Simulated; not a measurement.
System: zincblende InAs, space group F-43m, 2 atoms in the primitive cell. The cell is scaled uniformly. Method: PBE, built-in PAW set, no spin polarisation, no spin-orbit coupling, 10×10×10 k mesh, 420 eV cutoff, Fermi-Dirac smearing of 0.08 eV.

At 3.9 GPa the lowest conduction level lies −0.20 eV (Γ) above the valence top at Γ.

How does this level move from 0.5 GPa to 6.0 GPa?

Answer. Γ rises by 0.46 eV. A straight line through the points has a slope of +81 at Γ (meV per GPa).

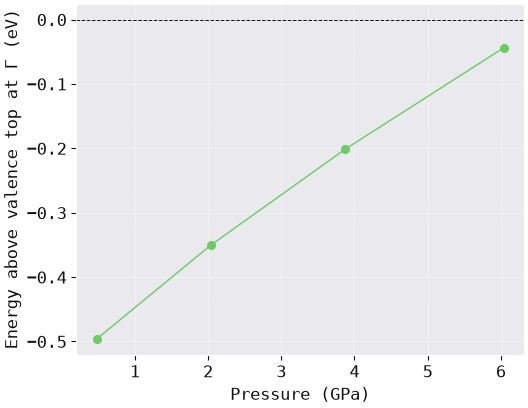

Lowest conduction level at Γ, counted from the valence-band top at Γ. A negative value at Γ means that the s-like level, then filled, lies under the p-like triplet: the bands are inverted and there is no gap.

```
pressure  Γ (eV)  volume (Å³/atom)
 0.5 GPa   −0.50             29.31
 2.0 GPa   −0.35             28.48
 3.9 GPa   −0.20             27.65
 6.0 GPa   −0.04             26.82
```

Spin-orbit coupling is left out, which matters for In and As. Measured InAs has a positive gap at its own volume; this functional understates it.

Timing: 4 timed runs behind this (inputs of 2 atoms) needed 5.8 to 28 s of wall time each, on one thread of Arm Neoverse V1. Launch command: `dft run input.yaml --threads 1 --pin off --max-ram 2048MiB --backend cpu --events-out ev --progress --plain --runs-dir out`. The hosts were shared, so the times are rough. The program was a development build.
